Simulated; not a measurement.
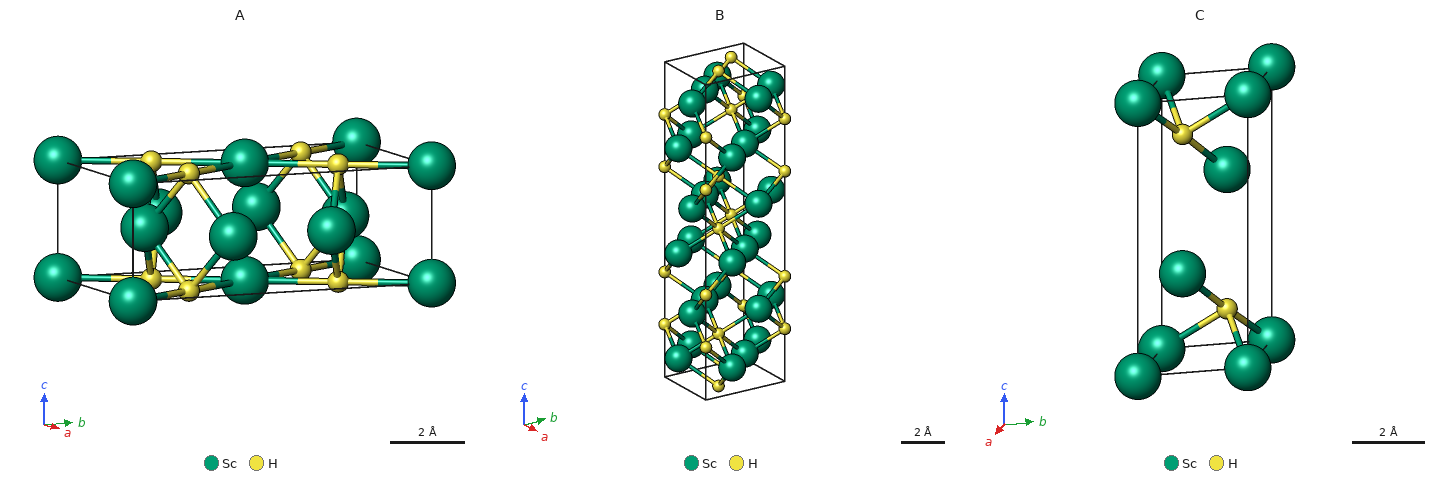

Three structures of Sc3H2, each relaxed to rest (conventional cells in solid outline, small ones repeated, each panel with its own scale). Method: DFT PBE, scalar-relativistic, plane waves, PAW, without spin polarisation.

### Give the type and space group of each panel.

A: 10 atoms a cell on a base-centred orthorhombic lattice, Cmmm; B: 30 atoms a cell on a rhombohedral (trigonal R) lattice, R-3c; C: 5 atoms a cell on a primitive hexagonal lattice, P-3m1.

### Rank them by energy, lowest first.

B, then A (+14 meV/atom) and C (+43 meV/atom), energies at zero smearing.

### Collect the results in a table.

| panel | structure | E − E(lowest) (meV/atom) | volume (Å³/atom) | gap (eV) |
| --- | --- | --- | --- | --- |
| B | R-3c | 0 | 14.6 | metal |
| A | Cmmm | 14 | 14.6 | metal |
| C | P-3m1 | 43 | 14.4 | metal |

Some of these may be structure types tried for this composition rather than known phases, and the most stable form need not be among them. Gaps are taken on the k-mesh, the band path or extra points of each run.

Run times: 3 timed runs behind this (PBE cell relaxation; inputs of 5 to 10 atoms) took 26 s to 3.3 min of wall time each, on 1 to 2 threads of various AMD EPYC, Arm Neoverse and Intel Xeon processors. The hosts were shared, and the program was a development build.
